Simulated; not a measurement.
Single-point calculation, with input and output: PtTe$_{2}$

PtTe$_{2}$ (P-3m1, 3 atoms in the cell), computed with DFT LDA, scalar-relativistic, plane waves, PAW, PAW set soft_1, no spin polarisation.

The structure derives from an entry of the Crystallography Open Database. Figures and captions count atoms from 1; the log counts them from 0 in places.

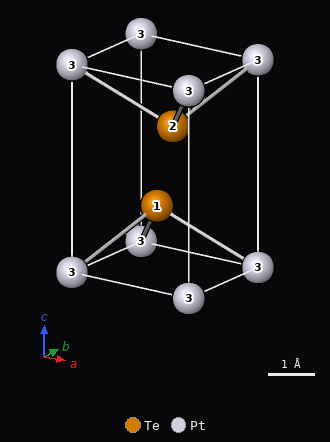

Fig. 1: The input geometry (ball-and-stick view of the cell of the calculation, seen slightly off an axis; atoms are numbered from 1 in the order of the input).

**The input**
```yaml
crystal:
  lattice:
    - [4.1280163728, 0.0, 0.0]
    - [-2.0640081864, 3.5749670461, 0.0]
    - [0.0, 0.0, 4.6341111801]
  atoms:
    - { symbol: Te, position: [0.3333333333, 0.6666666667, 0.2633098781] }
    - { symbol: Te, position: [0.6666666667, 0.3333333333, 0.7366901219] }
    - { symbol: Pt, position: [0.0, 0.0, 0.0] }
basis:
  ecutwfc: 420
kpoints:
  mp_grid: { grid: [12, 12, 10] }
hamiltonian:
  xc: lda
  pseudopotentials: { kind: paw, paw: { folder: soft_1 } }
scf:
  occupations: { method: gaussian, width: 0.15 }
output:
  forces: true
  stress: true
  eigenvalues: true
  write_density: true
  write_potential: true
  elf: true
  volumetric_format: npy
```

Machine: 1 thread of Arm Neoverse N1, 98 GiB of memory available, shared host.

Launch command:
```bash
dft run input.yaml --threads 1 --pin off --max-ram 2048MiB --backend cpu --events-out ev --progress --plain --runs-dir out
```

**Output**
```
Warning: [file] the record states the generating functional pbe (its physics header spells it `PBE`), which answers neither for hamiltonian.xc's functional nor for the lda family's — results may be inconsistent (PPs are generated against a specific XC)
Warning: [file] the record states the generating functional pbe (its physics header spells it `PBE`), which answers neither for hamiltonian.xc's functional nor for the lda family's — results may be inconsistent (PPs are generated against a specific XC)
Engine: dft, aarch64-unknown-linux-gnu
Pseudopotentials: kind: paw
Pseudopotential: Te, paw, valence charge 16, recommended cutoff 420 eV (normal), [file]
Pseudopotential: Pt, paw, valence charge 18, recommended cutoff 420 eV (normal), [file]
Functional definition: SPW92
  exchange = slater_x
  correlation = pw_c
Crystal: 3 atoms, lattice volume = 68.388 Å³
Basis set: ecut = 420 eV, 1299 PW (Γ)
Bands: 30, of which v1, the nominal top of the filled ones, is band 25 counted from 1 (24 counted from 0)
Symmetry: 12 space group operations
Space group: P-3m1 (ITA 164), of the structure as read, at distance tolerance 4.1e-5 Å
k-points: 162 of 1440
Non-local potential: Te, projectors of the file, l = 0: 2, l = 1: 2, l = 2: 2, l = 3: 1
Non-local potential: Pt, projectors of the file, l = 0: 3, l = 1: 2, l = 2: 2, l = 3: 1
PAW form: soft (Blöchl's): semilocal exchange-correlation on the pseudo side does not see the compensation charge
PAW frozen core: Te, regenerated for the run's functional, and the local potential with it (the file was generated under x = pbe(κ = 0.804, μ = 0.2195149727645171), c = pbe(β = 0.06672455060314922))
PAW frozen core: Pt, regenerated for the run's functional, and the local potential with it (the file was generated under x = pbe(κ = 0.804, μ = 0.2195149727645171), c = pbe(β = 0.06672455060314922))
PAW one-centre angular grid: Te, 590 points (default); XC on 64 Gauss nodes
PAW one-centre angular grid: Pt, 590 points (default); XC on 64 Gauss nodes
Initial density: superposition of atomic densities (chi_scale 0.1, normalization cell, long waves kept (reshape's long-wave potential 0.00 eV rms))
Initial wavefunctions: pseudopotential atomic-orbital guess
Functional: x = slater, c = lda
SCF iter   1: F=—  HF=-25902.951305 eV  |F-HF|=—  |Δ(HF+E_count)|=         —  Δρ=7.88e-2  dr2=5.54e0  ethr=3.10e-3  ⟨swp⟩=7.3  Hψ=22288  notcnv=0
preconditioner: auto → Kerker (q_TF=auto, 2.590 Å⁻¹)  [metal: Δε(μ)=0.073 eV  Ē_g=9.069 eV  σ=0.150 eV  W_gap=0.27  n_scr=20 (ndim 8)  ℏωp=21.1 eV  f_vac=0.000  D(μ)=0.42/eV (n_scr^D=0)]
SCF iter   2: F=—  HF=-25902.142459 eV  |F-HF|=—  |Δ(HF+E_count)|=   8.09e-1  Δρ=3.61e-2  dr2=1.21e0  ethr=3.10e-3  ⟨swp⟩=2.0  Hψ=7748  notcnv=0  defer=79
SCF iter   3: F=—  HF=-25901.943103 eV  |F-HF|=—  |Δ(HF+E_count)|=   1.99e-1  Δρ=5.32e-3  dr2=1.62e-2  ethr=2.41e-3  ⟨swp⟩=2.0  Hψ=6679  notcnv=0  defer=81
SCF iter   4: F=—  HF=-25901.941220 eV  |F-HF|=—  |Δ(HF+E_count)|=   1.88e-3  Δρ=7.65e-4  dr2=6.73e-4  ethr=3.24e-5  ⟨swp⟩=2.4  Hψ=9406  notcnv=0  defer=73
SCF iter   5: F=—  HF=-25901.941117 eV  |F-HF|=—  |Δ(HF+E_count)|=   1.03e-4  Δρ=2.82e-4  dr2=9.47e-5  ethr=1.35e-6  ⟨swp⟩=2.5  Hψ=7558  notcnv=0  defer=73
SCF iter   6: F=—  HF=-25901.941096 eV  |F-HF|=—  |Δ(HF+E_count)|=   2.14e-5  Δρ=8.45e-5  dr2=8.95e-6  ethr=1.89e-7  ⟨swp⟩=2.6  Hψ=8550  notcnv=0  defer=73
SCF iter   7: F=—  HF=-25901.941094 eV  |F-HF|=—  |Δ(HF+E_count)|=   2.43e-6  Δρ=2.95e-5  dr2=1.01e-6  ethr=1.79e-8  ⟨swp⟩=2.0  Hψ=8057  notcnv=0  defer=73
SCF iter   8: F=—  HF=-25901.941093 eV  |F-HF|=—  |Δ(HF+E_count)|=   2.87e-7  Δρ=9.68e-6  dr2=1.41e-7  ethr=2.01e-9  ⟨swp⟩=2.7  Hψ=7989  notcnv=0  defer=73
SCF iter   9: F=-25901.941093 eV  HF=-25901.941093 eV  |F-HF|=5.76e-9  |Δ(HF+E_count)|=   3.32e-8  Δρ=3.66e-6  dr2=1.12e-8  ethr=2.00e-10  ⟨swp⟩=12.8  Hψ=35143  notcnv=0
SCF 1 converged in 9 iterations: F = -25901.941093 eV  dr2 = 1.12e-8
  greatest PAW one-centre occupation: 1.000 electrons in one spin orbital (limit 2), on the Pt atom at site 2 (counted from 0), in its partial waves of l = 0
```

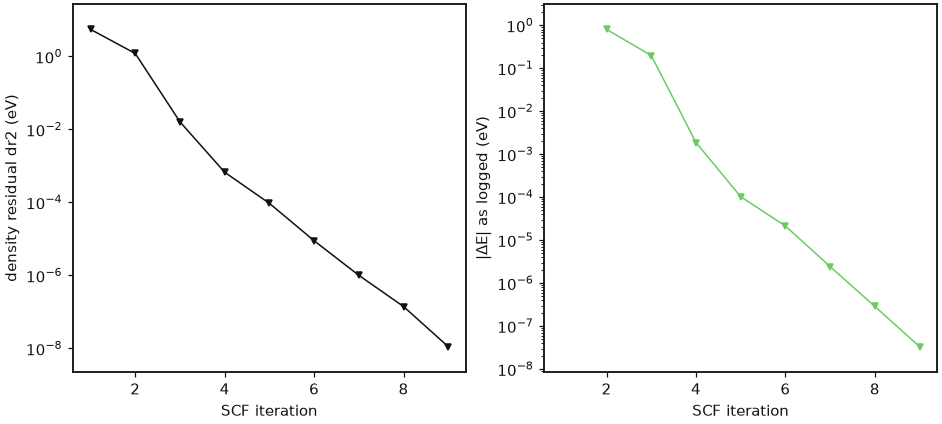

Fig. 2: Convergence of the self-consistent field: density residual dr2 and size of the energy change against the SCF iteration. The residual falls at every step.

```
SCF converged after 9 iterations
Free energy (F): -25901.941093 eV
Harris-Foulkes:  -25901.941093 eV  (|F-HF|=5.76e-9)
Internal energy: -25901.930367 eV  (E = F + TS)
E sigma→0 (E₀):  -25901.935730 eV
Entropy (-TS):   -0.010726 eV (-3.575 meV/atom)
Fermi energy:    14.806057 eV
--- Per-component energies (eV) ---
  E_band       = -651.098280
  E_kinetic    = 949.396198
  E_local      = -4819.727721  (includes V_loc(G=0)·N_el)
  E_nonlocal   = 352.853738
  E_hartree    = 2233.084965
  E_xc         = -478.519578
  E_vxc        = -480.771008  (∫ρ·V_xc dr)
  E_paw        = -18243.581292  (= ΣΔE_a)
  E_vpaw       = -1119.026273  (= ΣTr[D̂ρ^β])
  E_aug_tail   = 0.001183  (compensation charges beyond the density's cutoff)
  E_ewald      = -5897.259052
  E_core_change = 1.821192  (= ΣΔE_core)
  E_smearing   = -0.010726  (= −TS)
  E_closure    = 0.000000  (closes the sum)
  Σ components = -25901.941093   (vs F -25901.941093, Δ=0.00e0)
--- Forces (eV/Å), atoms counted from 1 ---
  atom   1  Te     0.00000000    -0.00000000     0.37882967
  atom   2  Te    -0.00000000     0.00000000    -0.37882967
  atom   3  Pt    -0.00000000     0.00000000     0.00000000
  max |Σ_I F_I| component: 5.26e-30 eV/Å
--- Stress (GPa, compression-positive) ---
       -0.086057      -0.000000       0.000000
        0.000000      -0.086057      -0.000000
        0.000000      -0.000000       6.891313
  P = ⅓ Tr σ = 2.2397 GPa (22.397 kbar)
--- Band table (eV; the first three rows and the last of 162) ---
  k-point 0: bands = ["-84.5400", "-38.6799", "-38.6799", "-38.4463", "-22.7519", "-22.7519", "-22.7305", "-22.7240", "-22.7240", "-22.7240", "-22.7240", "-22.7136", "-22.7049", "-22.7049", "0.1310", "4.6574", "8.0811", "8.6087", "8.6087", "11.0056", "11.0056", "12.3781", "13.9996", "13.9996", "15.3150", "15.3150", "16.5649", "16.7919", "18.5774", "20.6938"]
  k-point 1: bands = ["-84.5400", "-38.6799", "-38.6799", "-38.4463", "-22.7516", "-22.7516", "-22.7302", "-22.7267", "-22.7267", "-22.7215", "-22.7215", "-22.7139", "-22.7051", "-22.7051", "0.1939", "4.3925", "8.3623", "8.6272", "8.6272", "10.9924", "10.9924", "12.3891", "13.8692", "13.8692", "15.4880", "15.4880", "16.2593", "16.8829", "18.8095", "20.5679"]
  k-point 2: bands = ["-84.5400", "-38.6799", "-38.6799", "-38.4464", "-22.7507", "-22.7507", "-22.7297", "-22.7297", "-22.7291", "-22.7190", "-22.7190", "-22.7147", "-22.7055", "-22.7055", "0.3809", "3.7854", "8.6768", "8.6768", "9.0133", "10.9605", "10.9605", "12.4226", "13.5942", "13.5942", "15.4755", "15.8927", "15.8927", "17.3476", "19.2287", "20.2540"]
  k-point 161: bands = ["-84.5399", "-38.6815", "-38.6815", "-38.4463", "-22.7416", "-22.7346", "-22.7346", "-22.7247", "-22.7228", "-22.7228", "-22.7199", "-22.7180", "-22.7147", "-22.7147", "2.7563", "2.7563", "8.1888", "8.1888", "8.6344", "10.3114", "10.7469", "10.7469", "11.4502", "12.0396", "12.0396", "17.9835", "17.9835", "20.4342", "21.0545", "22.5143"]
```

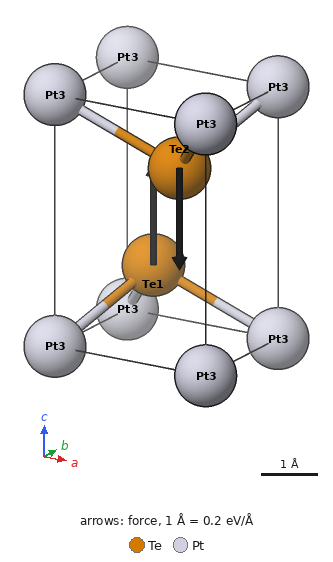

Fig. 3: Forces on the atoms as black arrows (ball-and-stick view of the cell of the calculation, seen slightly off an axis; atoms are numbered from 1 in the order of the input). The largest act on Te1, Te2 (0.38 eV/Å). The geometry is not a stationary point of this energy.

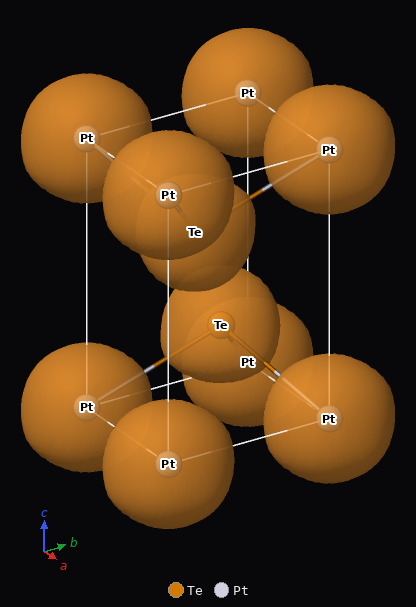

Fig. 4: Isosurface of the valence charge density (pseudo) at 0.6 e/Å³ (orange), seen slightly off an axis. Sticks mark near contacts. The outline is the cell set on symmetry axes. At this value the density breaks into separate islands; it holds about 75 % of the electrons treated as valence (semicore included). It is pinched off along the Te–Pt (2.68 Å) contacts. On the grid the lowest density along these lines, outside the cores, is 0.49 e/Å³ (Te–Pt, 2.68 Å). In a PAW calculation such maps are meaningful between the atoms, not at the nuclei.

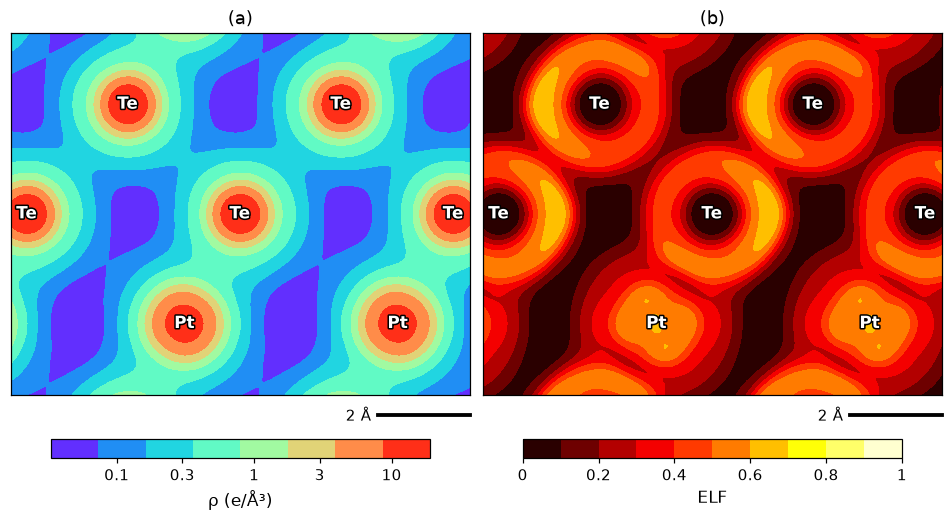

Fig. 5: (a) valence pseudo-density; (b) ELF on the (110) plane of the conventional cell. The section cuts through Te and Pt sites. Te–Pt (2.68 Å): the density is about 0.49 e/Å³ at the midpoint; the ELF is about 0.50 at the midpoint. Away from the nuclei the density in this plane falls to 0.03 e/Å³ at its lowest. The strong features right at Pt lie inside the PAW spheres (semicore, d or f shells) and say nothing about bonding.

**Summary**

```tsv
quantity	value
outcome	converged
space group (tolerance 0.01 Å)	P-3m1 (164)
electrons treated	50
free energy	−25901.9411 eV
Fermi energy	14.806 eV
gap on the k-point mesh	none (metallic)
pressure	2.24 GPa
largest force (length of the vector)	0.379 eV/Å
wall time	44 s
peak memory	0.47 GiB
```

The program warns: the PAW datasets were made with another functional. Spin–orbit coupling is left out, which matters for Pt.
